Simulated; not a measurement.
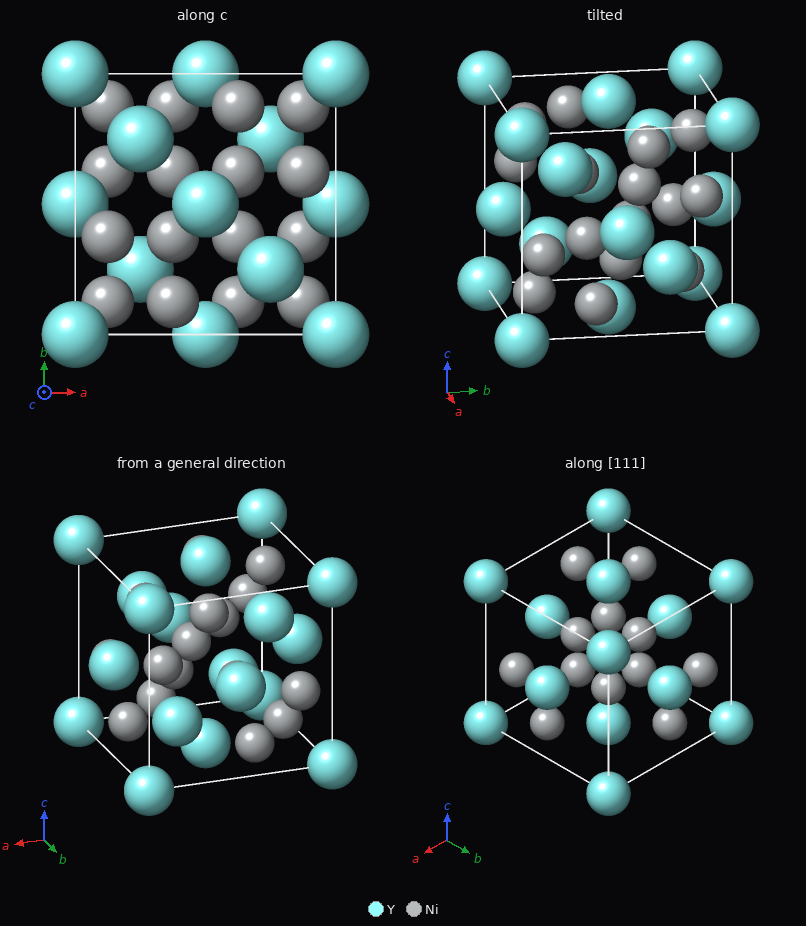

Structure drawing (spheres-only), viewed along the c axis, slightly off an axis, from a general direction and along [111]. The edges of the conventional unit cell are marked.

Unit-cell dimensions: a = 7.154 Å, b = 7.154 Å, c = 7.154 Å, α = 90.00°, β = 90.00°, γ = 90.00°.

Question: Formula?

Answer: YNi₂. The cell holds 8 Y, 16 Ni, counting shared atoms by their share.

Question: What are the crystal system and the lattice centring?

Answer: Face-centred cubic.

Question: Determine the space group.

Answer: Fd-3m (No. 227), with Y on 8a and Ni on 16d.

Question: To which structure type does it belong?

Answer: Cubic Laves phase (C15, MgCu₂ type).

The cell started as a structure as deposited in the Crystallography Open Database. Earlier steps of the study may have refined or changed the cell and positions. It was run through an electronic-structure code as a DFT input.

Timing: the run behind this (6 atoms in its input) took 85 s (wall time) on 2 threads (processor not recorded). The program was a development build.
